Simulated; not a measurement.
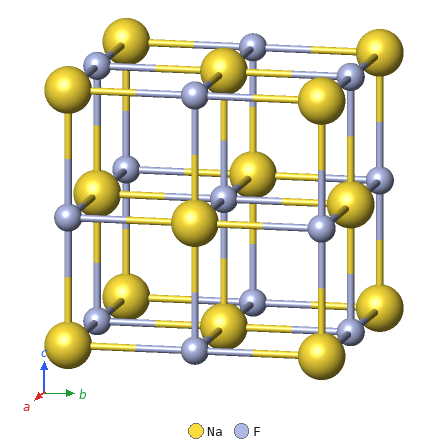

System: NaF, space group Fm-3m (No. 225). The picture shows the conventional cell.

Starting cell:
```
Na F
1.0
     0.00000    2.32330    2.32330
     2.32330    0.00000    2.32330
     2.32330    2.32330    0.00000
Na F
1 1
Direct
  0.00000 0.00000 0.00000
  0.50000 0.50000 0.50000
```

Input of one of the runs behind the figure:
```
crystal:
  lattice:
    - [0.0, 2.3233, 2.3233]
    - [2.3233, 0.0, 2.3233]
    - [2.3233, 2.3233, 0.0]
  atoms:
    - { symbol: Na, position: [0.0, 0.0, 0.0] }
    - { symbol: F, position: [0.5, 0.5, 0.5] }
kpoints:
  mp_grid: { grid: [11, 11, 11] }
  band_path:
    path:
      - [0.0, 0.0, 0.0]
      - [0.5, 0.0, 0.5]
      - [0.625, 0.25, 0.625]
      - [0.375, 0.375, 0.75]
      - [0.0, 0.0, 0.0]
      - [0.5, 0.5, 0.5]
      - [0.5, 0.25, 0.75]
      - [0.5, 0.0, 0.5]
    npoints: 8
scf:
  occupations: { method: fermi_dirac, width: 0.03 }
hamiltonian:
  xc: pbe
  pseudopotentials: { kind: all_electron, lapw: { basis_error: 0.0005 } }
output:
  forces: true
  stress: true
  eigenvalues: true
  fatbands: true
  populations: true
  dos: { projected: true, de: 0.2, e_range: [-14, 8] }
```

Method: periodic Kohn-Sham DFT of a crystal at fixed atoms, scaled to the stated factor times the given cell; pressure positive in compression, energy less spherical unpolarised free atoms. Level: PBE.

- method: all-electron LAPW
- relativity: scalar
- k mesh: 11×11×11
- occupations: Fermi–Dirac
- smearing width: 0.03 eV
- basis error target: 0.5 (meV/atom)
- nucleus: Gaussian

V(given) is 12.54 Å³/atom.

Describe the result: the energy less free atoms and pressure against V/V(given). The V/V(given) takes the values 0.96, 0.98, 1.00, 1.02, 1.04.

The energy less free atoms falls from −4.2672 eV/atom at V/V(given) 0.96 to −4.2785 eV/atom at 1.04. The pressure falls from 4.063 GPa at V/V(given) 0.96 to −0.163 GPa at 1.04, and changes sign near 1.04. The volume at zero pressure from a fit of the pressures is 13 Å³/atom. The bulk modulus from that fit is 44.4 GPa.

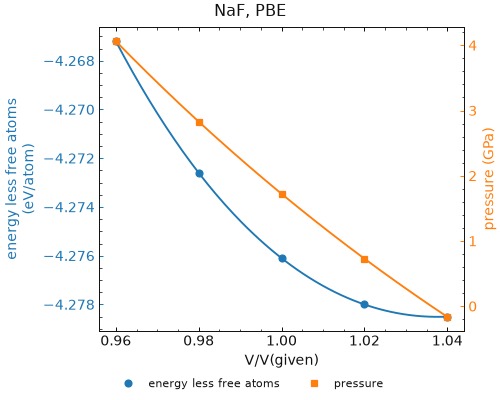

Cost: 5 timed runs behind this (inputs of 2 atoms) needed 4.6 to 8 s of wall time each (median 4.9 s), on one thread (processor not recorded). The program was a development build.
